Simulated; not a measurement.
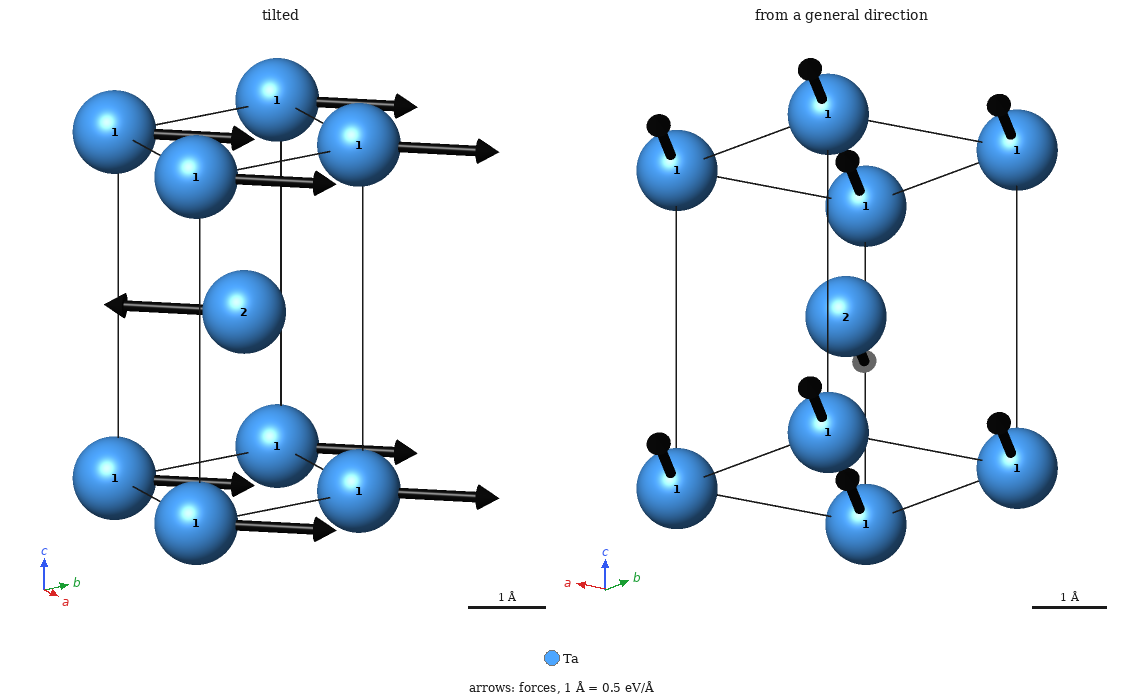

Crystal structure, spheres-only style, seen slightly off an axis and from a general direction. The edges of the simulation cell are marked. The arrows are the computed forces on the atoms.

System: Ta. Setup: DFT PBE, scalar-relativistic, plane waves, PAW; a 420 eV plane-wave basis, k-mesh 18×18×10, Gaussian smearing of 0.15 eV, no spin polarisation.

**Could this be the end point of a relaxation?**

No. The atoms still feel forces of up to about 0.69 eV/Å, far above a usual threshold of 0.01 to 0.03 eV/Å.

**Which atom has the biggest force on it?**

Ta1 and Ta2, about 0.69 eV/Å.

The starting point was a structure as deposited in the Crystallography Open Database. The cell was then strained or its atoms displaced on purpose. The program was used for an electronic-structure calculation on it.

The PBE single point behind this (2 atoms in its input) took 7.5 s (wall time) on 2 threads of Arm Neoverse V1, with a peak memory of 0.52 GiB. The host was shared with other jobs. The program was a development build.
